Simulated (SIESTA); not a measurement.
# HgS: 7 runs along one coordinate

System: HgS (6 atoms in the cell).
Method: Kohn-Sham DFT of a periodic cell, PBEsol, PseudoDojo 0.4 standard, converted to PSML, no spin polarisation (SIESTA 5.4.2).

The 7 runs differ only in the geometry, by an even scaling of the cell at fixed fractional positions. The structure derives from an entry of the Crystallography Open Database.

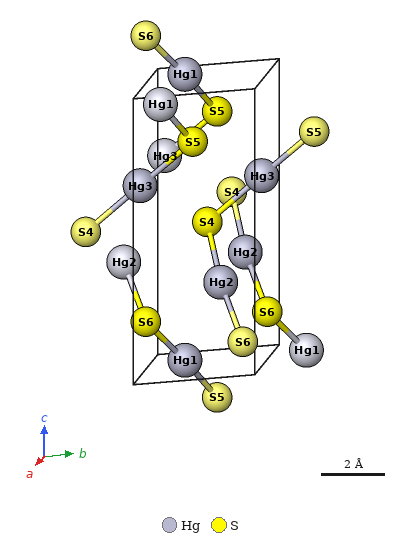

Figure 1. The structure of run 4 (ball-and-stick view of the cell of the calculation, seen slightly off an axis; neighbours outside the cell are drawn fainter; atoms are numbered from 1 in the order of the input). An atom can appear more than once, as a periodic image.

**Input of run 4**
```
SystemName                      Cinnabar
SystemLabel                     HgS
NumberOfSpecies                 2
NumberOfAtoms                   6
%block ChemicalSpeciesLabel
  1  80 Hg
  2  16 S
%endblock ChemicalSpeciesLabel

LatticeConstant                 1.0 Ang
%block LatticeVectors
     4.1450000000     0.0000000000     0.0000000000
    -2.0725000000     3.5896752987     0.0000000000
     0.0000000000     0.0000000000     9.4960000000
%endblock LatticeVectors
AtomicCoordinatesFormat         Fractional
%block AtomicCoordinatesAndAtomicSpecies
     0.2802000000     0.2802000000     0.0000000000  1  Hg
     0.0000000000     0.7198000000     0.3333333333  1  Hg
     0.7198000000     0.0000000000     0.6666666667  1  Hg
     0.5111000000     0.5111000000     0.5000000000  2  S
     0.0000000000     0.4889000000     0.8333333333  2  S
     0.4889000000     0.0000000000     0.1666666667  2  S
%endblock AtomicCoordinatesAndAtomicSpecies

%block kgrid.MonkhorstPack
    8   0   0  0.0
    0   8   0  0.0
    0   0   3  0.0
%endblock kgrid.MonkhorstPack
XC.Functional                   GGA
XC.Authors                      PBEsol
PAO.BasisSize                   DZP
PAO.EnergyShift                 0.003 Ry
Mesh.Cutoff                     800 Ry
OccupationFunction              FD
ElectronicTemperature           0.05 eV
MaxSCFIterations                120
SCF.MustConverge                false
SCF.Mixer.Method                Pulay
SCF.Mixer.Weight                0.25
SCF.Mixer.History               8
SCF.DM.Tolerance                5.0e-05
SCF.H.Tolerance                 1.0e-03 eV
WriteForces                     true
Charge.Mulliken                 end
Charge.Hirshfeld                end
Charge.Voronoi                  end
SaveRho                         true
SaveElectrostaticPotential      true
%block PAO.Basis
  Hg 5
  n=5 0 2
    2.588 0.000
  n=6 0 2
    5.681 0.000
  n=5 1 2
    3.064 0.000
  n=6 1 1
    5.681
  n=5 2 2
    4.967 0.000
%endblock PAO.Basis
```

Command:
```bash
siesta HgS.fdf > HgS.out 2>&1
```

Run 6 has the same physical settings and fractional positions; its lattice vectors (Å) are:
```
   4.199546    0.000000    0.000000
  -2.099773    3.636913    0.000000
   0.000000    0.000000    9.620962
```

**Results, with one run withheld**

```tsv
run	volume per atom (Å³)	free energy per atom, from the lowest run given (meV)	pressure (GPa)	gap on the mesh (eV)
1	22.136	25.25	5.67	1.57
2	22.607	11.58	3.68	1.50
3	23.078	3.34	1.95	1.44
4	23.549	0.00	0.36	1.38
5	24.020	0.98	−1.00	1.33
6	24.491	?	?	?
7	24.962	14.01	−3.34	1.23
```

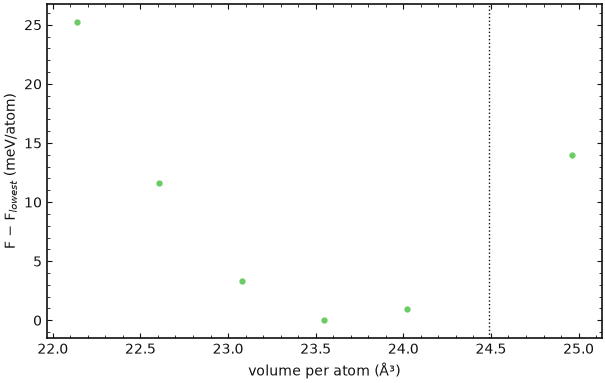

Figure 2. Free energy per atom of the runs given; the dotted line marks run 6.

What should run 6 give?

A cubic polynomial in V^(−2/3) (the Birch–Murnaghan form), fitted to the 6 runs given, misses them by at most 0.01 meV per atom. With x = V^(−2/3) − 0.12237 Å⁻², it reads F = 0.79373 + 1745.3 x + 8.1845e+05 x² + 3.0902e+06 x³ (meV per atom). At run 6 it gives 5.79 meV per atom, and the run itself gives 5.77. The slope of the fit gives a pressure −dF/dV of −2.24 GPa there, and the run prints −2.23 GPa. The fit has its minimum at 23.671 Å³ per atom, where V d²F/dV² gives 71.6 GPa. Cell shape and fractional positions are held, so this is the stiffness under even scaling; the relaxed bulk modulus wasn't computed and can be far lower in a crystal of layers, chains or molecules like this one. The gap on the mesh goes, without turning, from 1.57 eV in run 1 to 1.23 eV in run 7; run 6 has 1.27 eV. These are gaps of this functional on this mesh, which can miss the band edges; they aren't the measured gap.

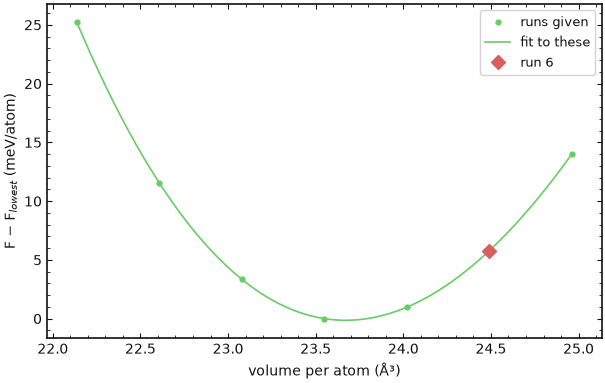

Figure 3. The fit and the withheld run.

**Some lines of the output (run 6)**
```
[...]
outcell: Cell volume (Ang**3)        :    146.9446
stepf: Fermi-Dirac step function
siesta: Etot    =    -14421.156471
siesta: FreeEng =    -14421.156471
        iscf     Eharris(eV)        E_KS(eV)     FreeEng(eV)     dDmax    Ef(eV) dHmax(eV)
siesta: E_KS(eV) =           -14492.4691
siesta: E_KS - E_eggbox =    -14492.4691
siesta: Etot    =    -14492.469141
siesta: FreeEng =    -14492.469141
siesta:         Fermi =      -2.878377
siesta: Cell volume =        146.944639 Ang**3
    Orbital volume contribution        =           3.179485 eV
```

Notes: Points of doubt noted for this run: mulliken charges of long orbitals; valence orbitals made in semicore potential. Spin–orbit coupling is left out, which matters for Hg. With a small basis of atomic orbitals these values can differ much from converged plane-wave results.

Cost: 7 timed runs behind this (PBEsol single point; inputs of 6 atoms) took 30 to 36 s of wall time each (median 32 s), on one thread of AMD EPYC 9R45 (Zen 5). The hosts were shared with other jobs, which can slow a run.
